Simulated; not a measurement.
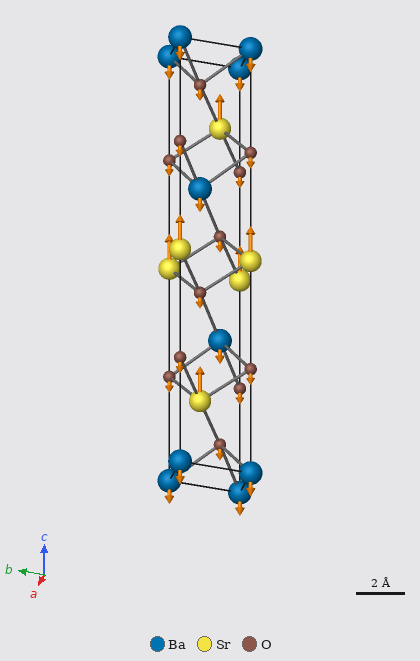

One vibrational mode of solid BaSrO2 at the zone centre. The orange arrows are the displacements of the atoms (eigenvector over the root of the mass), of arbitrary overall length and sign. The picture is a ball-and-stick view of the conventional cell (3 times the calculation's cell), seen from a free direction. Lengths and directions refer to the drawn axes.

Level of theory: DFT PBEsol, scalar-relativistic, plane waves, PAW.

Input file:
```yaml
crystal:
  lattice:
    - [1.8722364975, 1.0809362458, 6.1530107784]
    - [-1.8722364975, 1.0809362458, 6.1530107784]
    - [0.0, -2.1618724917, 6.1530107784]
  atoms:
    - { symbol: Ba, position: [0.0, 0.0, 0.0] }
    - { symbol: Sr, position: [0.5, 0.5, 0.5] }
    - { symbol: O, position: [0.7550015287, 0.7550015287, 0.7550015287] }
    - { symbol: O, position: [0.2449984713, 0.2449984713, 0.2449984713] }
basis:
  ecutwfc: 420
kpoints:
  mp_grid: { grid: [6, 6, 6] }
hamiltonian:
  xc: pbesol
scf:
  occupations: { method: gaussian, width: 0.05 }
output:
  eigenvalues: true
phonons:
  method: fd
  supercell: [1, 1, 1]
  amplitude: 0.02
  eigenvectors: true
  dielectric: false
```

Run as
```bash
dft run input.yaml --threads 2 --pin off --max-ram 5120MiB --backend cpu --events-out ev --progress --plain --runs-dir out
```

Frequencies are those without the non-analytic (LO–TO) term.

> Give the symmetry, activity and frequency of this mode.

This is the A₂u mode at 24.5 meV, optical level 4 of 6, counted from below, infrared-active by symmetry. The Sr sublattice moves against the Ba and O sublattices, along c; the kinetic energy is shared as Sr 66 %, Ba 30 %, O 4 %.

Time and hardware: the PBEsol phonon run behind this took 18 s on 2 threads of Arm Neoverse V2, with a peak memory of 0.49 GiB. The host was shared with other jobs. The program was a development build.
